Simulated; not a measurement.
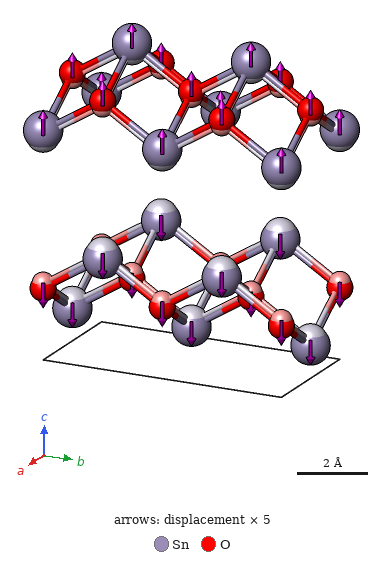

This is a constrained relaxation of a slab of composition SnO. The starting structure is drawn faded, the final one solid; purple arrows show the displacements, magnified 5 times.

A ball-and-stick model of the 1 × 2 repeat of the cell, outlined in the plane, without the vacuum, seen slightly off an axis.

Case: bilayer, upper layer shifted by (0.5, 0).

Level of theory: DFT PBE+D3(BJ), scalar-relativistic, plane waves, PAW. (plane-wave cutoff 420 eV; k-point mesh 6 × 6 × 1; occupations gaussian; smearing width 0.02 eV; no spin polarisation; atoms relaxed in a fixed cell; force threshold 0.01 eV/Å; at most 50 steps)

Describe the change and its energy.

The energy falls by 17.0 meV per cell of the calculation in 4 accepted moves (5 points after the start). Largest force component: 0.17 eV/Å at the start, 0.0015 eV/Å at the end. The line search rejected the trial step at point 2 of the run, counted from 0. The largest moves relative to the structure's centre, 0.16 Å, are those of Sn atoms. Largest moves by element: Sn 0.16 Å, O 0.16 Å. The lattice vectors keep their values. The run took 3.3 min on 2 threads of Arm Neoverse V2, with other jobs on the host, peak memory 1.2 GiB.
